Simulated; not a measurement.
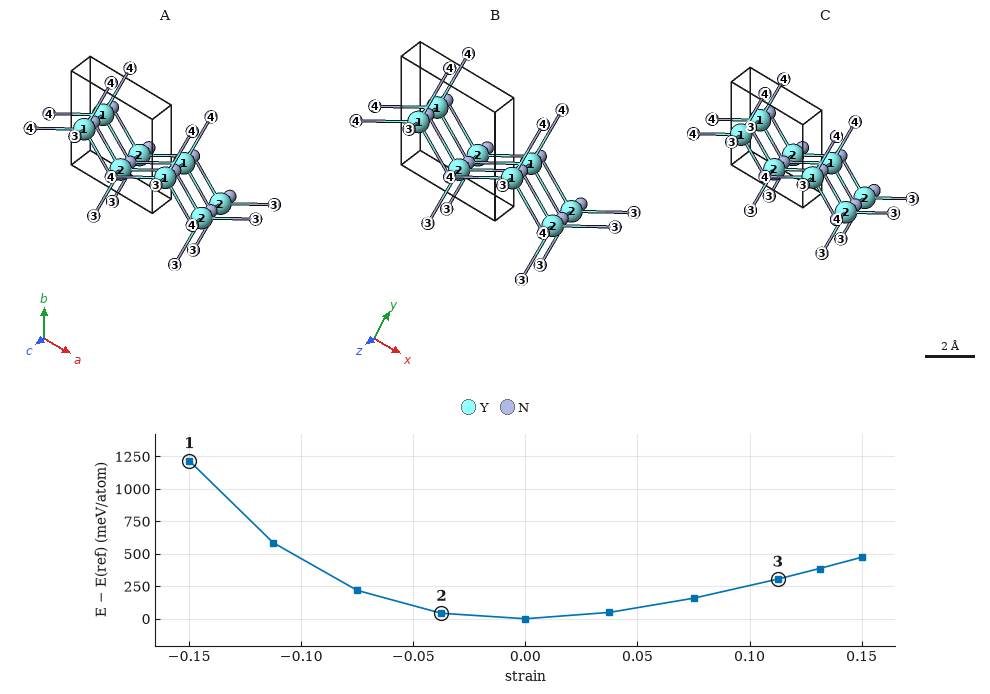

A scan of a crystal of YN (P6_3/mmc): the cell is strained equally along x and y, with the atoms kept at their fractional coordinates. x, y and z are the Cartesian axes of the input. The frames are shuffled; the numbered points of the plot belong to them. The picture is a ball-and-stick view of the cell of the calculation, repeated 2 × 1 × 2 with one cell outlined, seen along the c axis, with a slight tilt.

These are results of an electronic-structure code, DFT PBE, scalar-relativistic, plane waves, PAW, not measurements. Set-up: plane-wave cutoff 420 eV; k-point mesh 9 × 9 × 6; occupations gaussian; smearing width 0.05 eV; no spin polarisation. Energies (free energies at the smearing named) are counted from the cell as listed in its source, which wasn't relaxed.

Which frame belongs to which numbered point?

Answer. Point 1 is frame C (the strain −0.15, 1218 meV/atom); 2 is frame A (the strain −0.0375, 42 meV/atom); 3 is frame B (the strain 0.1125, 305 meV/atom). The lowest computed point lies at the strain 0.00 (0 meV/atom). The end points stand at 1218 meV/atom (−0.15) and 473 meV/atom (0.15). The unrelaxed reference is under a pressure of −1.2 GPa, which tilts the curve. The distortion keeps the space group P6_3/mmc. At the strain −0.15 the cell of the drawing goes a 4.040 → 3.434 Å, b 4.040 → 3.434 Å.

Time and hardware: 10 of the runs behind this (PBE single point; inputs of 4 atoms) took 1.9 to 4.1 s of wall time each (median 3 s), on one thread (processor not recorded). The program was a development build.
